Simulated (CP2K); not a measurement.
**Ge: 6 runs along one coordinate**

System: Ge (P4₃2₁2, 12 atoms in the cell).
Method: Kohn-Sham DFT of a periodic cell, PBEsol, GTH-PBE with UZH-TZVP basis, no spin polarisation (CP2K 2026.2).

The 6 runs differ only in the geometry, by an even scaling of the cell at fixed fractional positions. The structure derives from an entry of the Crystallography Open Database.

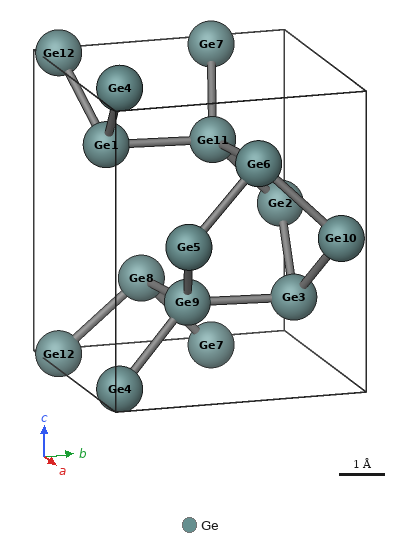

Figure 1. The structure of run 4 (ball-and-stick view of the cell of the calculation, seen slightly off an axis; atoms are numbered from 1 in the order of the input). An atom can appear more than once, as a periodic image.

## Input of run 4
```
&GLOBAL
  PROJECT ge_eos
  RUN_TYPE ENERGY_FORCE
  PRINT_LEVEL LOW
&END GLOBAL
&FORCE_EVAL
  METHOD QS
  STRESS_TENSOR ANALYTICAL
  &DFT
    BASIS_SET_FILE_NAME BASIS_MOLOPT_UZH
    POTENTIAL_FILE_NAME POTENTIAL_UZH
    WFN_RESTART_FILE_NAME previous-RESTART.kp
    &MGRID
      CUTOFF 450
      REL_CUTOFF 60
      NGRIDS 4
    &END MGRID
    &QS
      METHOD GPW
      EPS_DEFAULT 1.0E-10
    &END QS
    &KPOINTS
      SCHEME MONKHORST-PACK 5 5 4
      GAMMA_CENTERED T
      SYMMETRY T
      SYMMETRY_BACKEND SPGLIB
    &END KPOINTS
    &SCF
      SCF_GUESS RESTART
      EPS_SCF 1.0E-6
      MAX_SCF 100
      ADDED_MOS 30
      CHOLESKY OFF
      EPS_EIGVAL 1.0E-7
      &DIAGONALIZATION ON
        ALGORITHM STANDARD
      &END DIAGONALIZATION
      &MIXING ON
        METHOD BROYDEN_MIXING
        ALPHA 0.4
        BETA 1.5
        NBUFFER 8
      &END MIXING
      &SMEAR ON
        METHOD FERMI_DIRAC
        ELECTRONIC_TEMPERATURE 580.23
      &END SMEAR
    &END SCF
    &XC
      &XC_FUNCTIONAL
        &GGA_X_PBE_SOL
        &END GGA_X_PBE_SOL
        &GGA_C_PBE_SOL
        &END GGA_C_PBE_SOL
      &END XC_FUNCTIONAL
    &END XC
    &PRINT
      &KPOINTS ON
      &END KPOINTS
      &MULLIKEN ON
      &END MULLIKEN
      &MO ON
        ENERGIES T
        OCCUPATION_NUMBERS T
        &EACH
          QS_SCF 0
        &END EACH
        ADD_LAST NUMERIC
      &END MO
    &END PRINT
  &END DFT
  &SUBSYS
    &CELL
      A 5.9692726677 0.0000000000 0.0000000000
      B 0.0000000000 5.9692726677 0.0000000000
      C 0.0000000000 0.0000000000 7.0262265127
      PERIODIC XYZ
    &END CELL
    &COORD
      Ge  2.2384772504 0.9950777537 5.2696698845
      Ge  1.9895585801 5.2231135842 3.5131132564
      Ge  3.7307954173 4.9741949140 1.7565566282
      Ge  3.9797140876 0.7461590835 0.0000000000
      Ge  5.2231135842 1.9895585801 3.5131132564
      Ge  4.9741949140 3.7307954173 5.2696698845
      Ge  0.7461590835 3.9797140876 0.0000000000
      Ge  0.9950777537 2.2384772504 1.7565566282
      Ge  3.4323317839 2.5369408838 1.7565566282
      Ge  5.5215772176 5.5215772176 3.5131132564
      Ge  2.5369408838 3.4323317839 5.2696698845
      Ge  0.4476954501 0.4476954501 0.0000000000
    &END COORD
    &KIND Ge
      BASIS_SET TZVP-MOLOPT-PBE-GTH-q4
      POTENTIAL GTH-PBE-q4
    &END KIND
    &PRINT
      &ATOMIC_COORDINATES ON
      &END ATOMIC_COORDINATES
      &CELL ON
      &END CELL
      &SYMMETRY ON
      &END SYMMETRY
    &END PRINT
  &END SUBSYS
  &PRINT
    &FORCES ON
    &END FORCES
    &STRESS_TENSOR ON
    &END STRESS_TENSOR
  &END PRINT
&END FORCE_EVAL
```

Command:
```bash
OMP_NUM_THREADS=1 mpirun -n 3 cp2k.psmp -i ge_eos.inp -o ge_eos.out
```

Run 2 differs from it as follows:
```diff
-      A 5.9692726677 0.0000000000 0.0000000000
-      B 0.0000000000 5.9692726677 0.0000000000
-      C 0.0000000000 0.0000000000 7.0262265127
+      A 5.8498550403 0.0000000000 0.0000000000
+      B 0.0000000000 5.8498550403 0.0000000000
+      C 0.0000000000 0.0000000000 6.8856641115
-      Ge  2.2384772504 0.9950777537 5.2696698845
-      Ge  1.9895585801 5.2231135842 3.5131132564
-      Ge  3.7307954173 4.9741949140 1.7565566282
-      Ge  3.9797140876 0.7461590835 0.0000000000
-      Ge  5.2231135842 1.9895585801 3.5131132564
-      Ge  4.9741949140 3.7307954173 5.2696698845
-      Ge  0.7461590835 3.9797140876 0.0000000000
-      Ge  0.9950777537 2.2384772504 1.7565566282
-      Ge  3.4323317839 2.5369408838 1.7565566282
-      Ge  5.5215772176 5.5215772176 3.5131132564
-      Ge  2.5369408838 3.4323317839 5.2696698845
-      Ge  0.4476954501 0.4476954501 0.0000000000
+      Ge  2.1936956401 0.9751708352 5.1642480836
+      Ge  1.9497566849 5.1186231603 3.4428320557
+      Ge  3.6561594002 4.8746842051 1.7214160279
+      Ge  3.9000983554 0.7312318800 0.0000000000
+      Ge  5.1186231603 1.9497566849 3.4428320557
+      Ge  4.8746842051 3.6561594002 5.1642480836
+      Ge  0.7312318800 3.9000983554 0.0000000000
+      Ge  0.9751708352 2.1936956401 1.7214160279
+      Ge  3.3636666482 2.4861883921 1.7214160279
+      Ge  5.4111159123 5.4111159123 3.4428320557
+      Ge  2.4861883921 3.3636666482 5.1642480836
+      Ge  0.4387391280 0.4387391280 0.0000000000
```

## Results, with one run withheld

| run | volume per atom (Å³) | free energy per atom, from the lowest run given (meV) | pressure (GPa) | gap on the mesh (eV) |
| --- | --- | --- | --- | --- |
| 1 | 19.227 | 65.13 | 10.00 | 0.92 |
| 2 | 19.636 | ? | ? | ? |
| 3 | 20.045 | 25.25 | 5.77 | 0.75 |
| 4 | 20.863 | 4.79 | 2.36 | 0.61 |
| 5 | 21.272 | 0.64 | 0.91 | 0.54 |
| 6 | 21.682 | 0.00 | −0.39 | 0.48 |

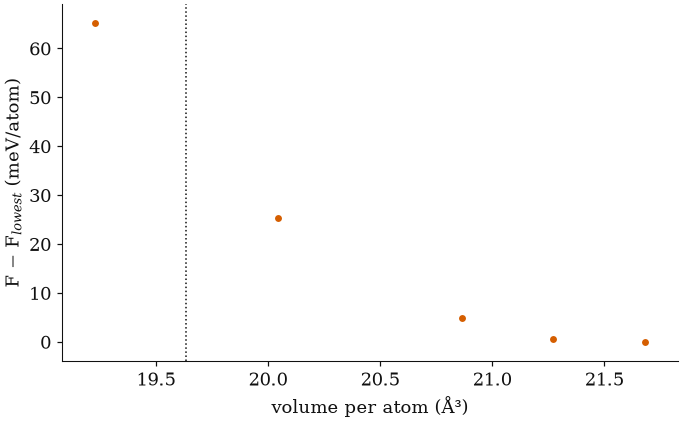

Figure 2. Free energy per atom of the runs given; the dotted line marks run 2.

What should run 2 give?

A cubic polynomial in V^(−2/3) (the Birch–Murnaghan form), fitted to the 5 runs given, misses them by under 0.01 meV per atom. With x = V^(−2/3) − 0.13313 Å⁻², it reads F = 9.7799 + 4972.3 x + 6.2767e+05 x² + 1.4034e+06 x³ (meV per atom). At run 2 it gives 42.49 meV per atom, and the run itself gives 42.49. The slope of the fit gives a pressure −dF/dV of 7.77 GPa there, and the run prints 7.77 GPa. The fit has its minimum at 21.554 Å³ per atom, where V d²F/dV² gives 67.3 GPa. Cell shape and fractional positions are held, so this is the stiffness under even scaling; the relaxed bulk modulus wasn't computed. The gap on the mesh goes, without turning, from 0.92 eV in run 1 to 0.48 eV in run 6; run 2 has 0.83 eV. These are gaps of this functional on this mesh, which can miss the band edges; they aren't the measured gap.

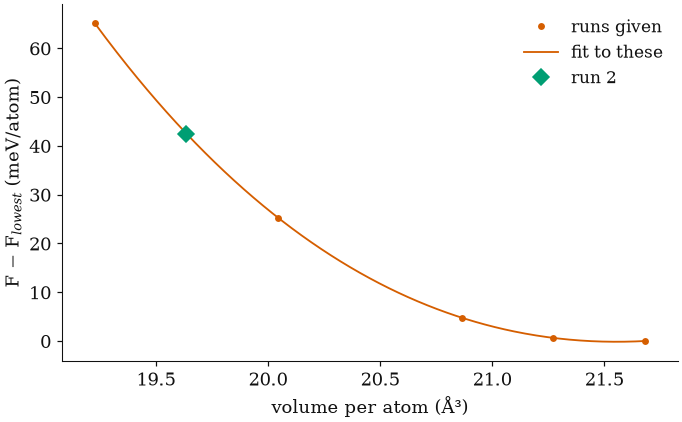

Figure 3. The fit and the withheld run.

## Some lines of the output (run 2)
```
[...]
 CELL| Volume [angstrom^3]:                                           235.632962
 CELL_REF| Volume [angstrom^3]:                                       235.632962
                        Smear method:                                FERMI_DIRAC
  Step     Update method      Time    Convergence         Total energy    Change
  Fermi energy:                                                 0.20729034441471
  Total energy:                                               -46.98799434689210
  Total energy (extrapolated to T->0):                        -46.98799268985385
 MO| E(Fermi):            0.207290 a.u.          5.640657 eV
```

Cost: 6 timed runs behind this (PBEsol single point; inputs of 12 atoms) needed 16 to 31 s of wall time each (median 16 s), on 3 MPI ranks of Arm Neoverse V1. The hosts were shared with other jobs.
